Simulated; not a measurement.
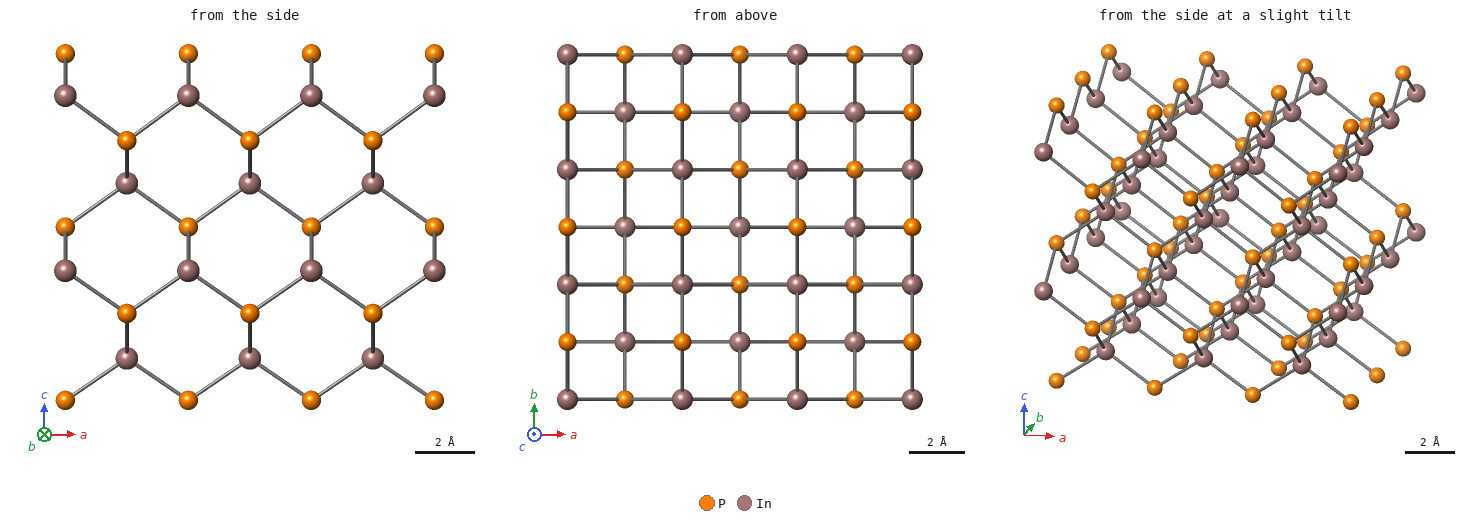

A ball-and-stick picture of a periodic slab, seen from the side, from above and from the side at a slight tilt. The surface normal points up in side views; the vacuum is left out. 3×3 cells are drawn in the plane, with atoms at the edges repeated.

The cell holds 4 In, 5 P. The slab was cut from bulk InP (F-43m).

Q: Name the terminations.

A: The top face ends in P, the bottom face in P. The two faces are alike.

Q: What is the thickness of the slab?

A: About 12 Å from the lowest to the highest atom.

Q: Go down through the slab and list the planes.

A: Nine planes: P / In / P / In / P / In / P / In / P.

Q: What is the orientation of the surface?

A: (1 0 0).

The model was built from a structure based on an entry of the Crystallography Open Database, from which, or from its relaxed cell, a slab was cut. The atoms were relaxed in a fixed cell with DFT PBE, scalar-relativistic, plane waves, PAW.

Timing: the PBE relaxation behind this (9 atoms in its input) took 3.9 min of wall time on one thread of Intel Xeon at 2.7 GHz, with a peak memory of 0.81 GiB. The host was shared, so the time is rough. The program was a development build.
